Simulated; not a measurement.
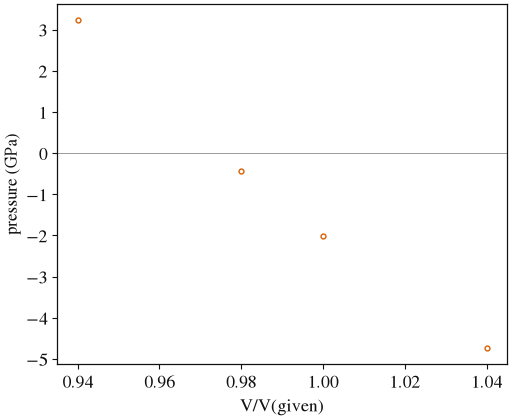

The picture above shows the pressure against V/V(given) for Li₂O, space group Fm-3m (No. 225).

Cell as given: a = 3.266 Å, b = 3.266 Å, c = 3.266 Å, α = 60.00°, β = 60.00°, γ = 60.00°; 3 atoms.

How it was computed, with an electronic-structure code: periodic Kohn-Sham DFT of a crystal at fixed atoms, scaled to the stated factor times the given cell; pressure positive in compression. Level: PBEsol.

method frozen-core PAW; relativity scalar; k mesh 9×9×9; occupations Fermi–Dirac; smearing width 0.03 eV; wave cutoff 420 eV; PAW set soft_2.

V(given) is 8.21 Å³/atom.

The point at V/V(given) 1.01 is left out of the plot. What does the calculation give there?

| V/V(given) | pressure (GPa) |
| --- | --- |
| 1.01 | −2.747 |

Caveats: PAW files made with PBE.

Run times: 5 timed runs behind this (inputs of 3 atoms) needed 1.2 to 15 s of wall time each (median 1.4 s), on one thread of Arm Neoverse V2. The hosts were shared, and the program was a development build.
